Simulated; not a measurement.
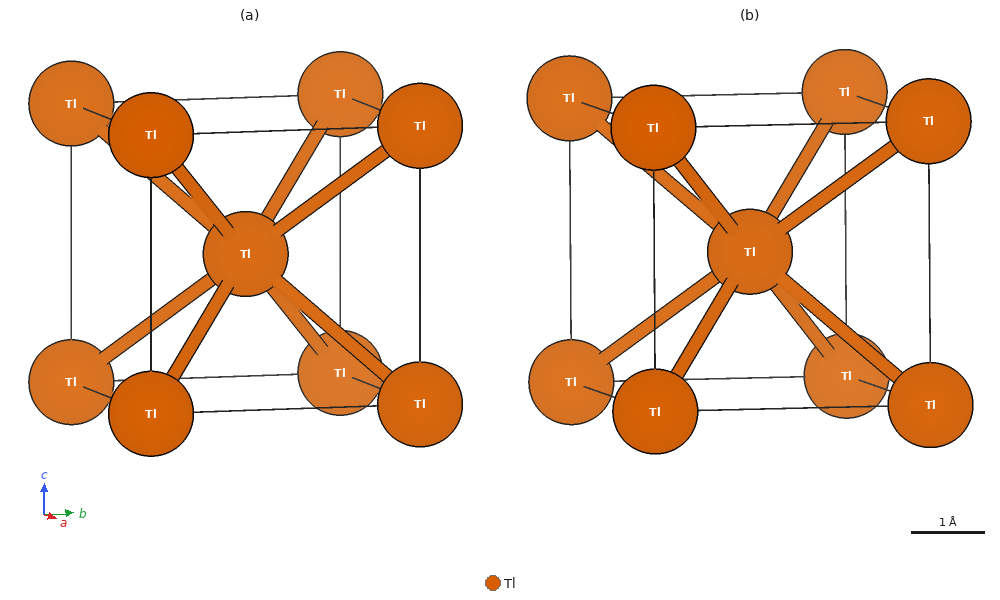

Left: a symmetric starting cell of Tl. Right: the same structure after one change, at the same scale. Style: ball-and-stick. Shown: the conventional cell (2 times the calculation's cell), slightly off an axis. Lengths and directions refer to the drawn axes.

All numbers below come from DFT PBE, scalar-relativistic, plane waves, PAW. Settings: plane-wave cutoff 420 eV; k-point mesh 15 × 15 × 15; occupations gaussian; smearing width 0.1 eV; no spin polarisation.

What was changed?

Answer. The cell is strained by 0.0 % along [1 −1 −1] and +3.0 % across it (volume +6.1 %), the atoms keeping their fractional coordinates. No relaxation follows. The starting cell wasn't computed here and needn't be at equilibrium, so the pressure needn't be due to the change alone.

And its effect?

Answer. The pressure is 0.4 GPa (not all of it need come from the change, since the unchanged cell can be under pressure at this level too). The principal stresses (compression positive) are 0.6 GPa along [1 −1 −1] and 0.3 GPa across it. All forces vanish by symmetry. Near-neighbour distances before and after: Tl–Tl 3.362 → 3.362 to 3.452 Å. The space group (tolerance 0.01 Å) goes from Im-3m (No. 229) to R-3m (No. 166).

Cost: the PBE single point behind this took 4.3 s on one thread (processor not recorded). The program was a development build.
